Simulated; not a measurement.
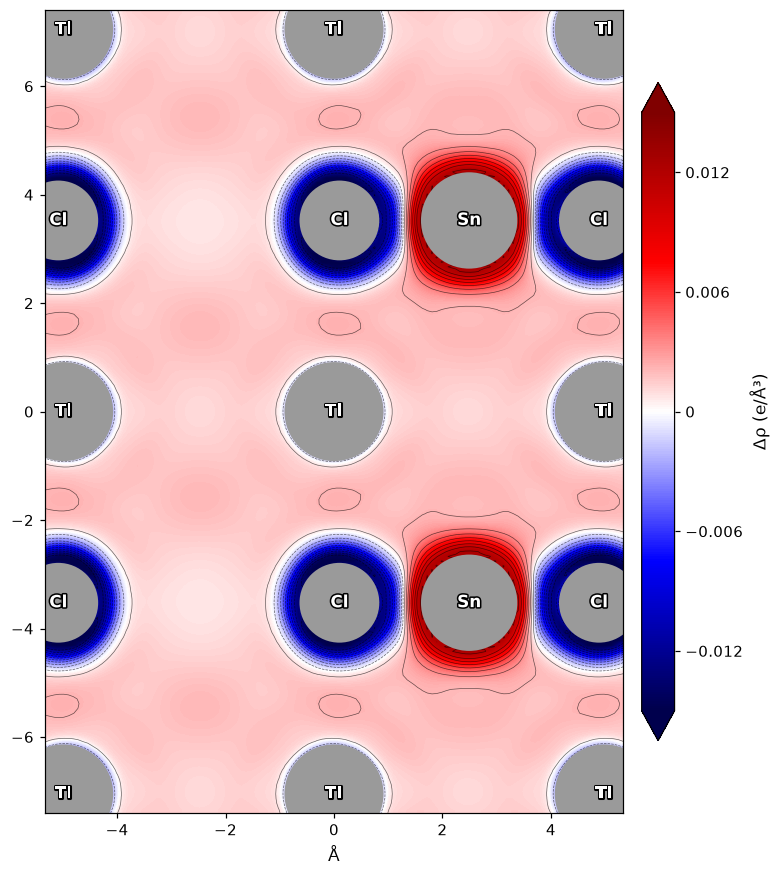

Tl2SnCl6: difference of two self-consistent densities at the same geometry, ρ(LDA) − ρ(PBE), on the (101) plane of the conventional cell. Grey discs cover the cores, where the PAW densities can't be compared. Cores are masked to 0.9 Å (Tl), 0.9 Å (Sn) and 0.7 Å (Cl).

Space group Fm-3m; not relaxed (largest force 0.9 eV/Å). Spin-orbit coupling, left out here, splits and shifts the levels of such heavy elements, by tenths of an eV up to several eV.

Both runs: unnamed code, scalar-relativistic, plane waves and PAW, same cutoff, k-points and PAW files (made with PBE).

> What differs between the two levels of theory?

Against PBE, and outside the masked cores, the largest gain lies at the edge of the masked core of Sn, and the largest loss lies at the edge of the masked core of Cl.
- Bader charges are Tl +0.79, Sn +2.04 and Cl −0.60 e with PBE and Tl +0.77, Sn +1.94 and Cl −0.58 e with LDA.
- At this volume the pressure is 4 GPa with PBE and 0 GPa with LDA.
- The gap on the mesh is 2.93 eV with PBE and 2.66 eV with LDA.

Time and hardware: of two timed runs behind this (inputs of 9 atoms), the shorter needed 52 s of wall time and the longer 54 s, on 2 threads of Arm Neoverse N1. Launch command: `dft run input.yaml --threads 2 --pin off --max-ram 4096MiB --backend cpu --events-out ev --progress --plain --runs-dir out`. The hosts were shared, and the program was a development build.
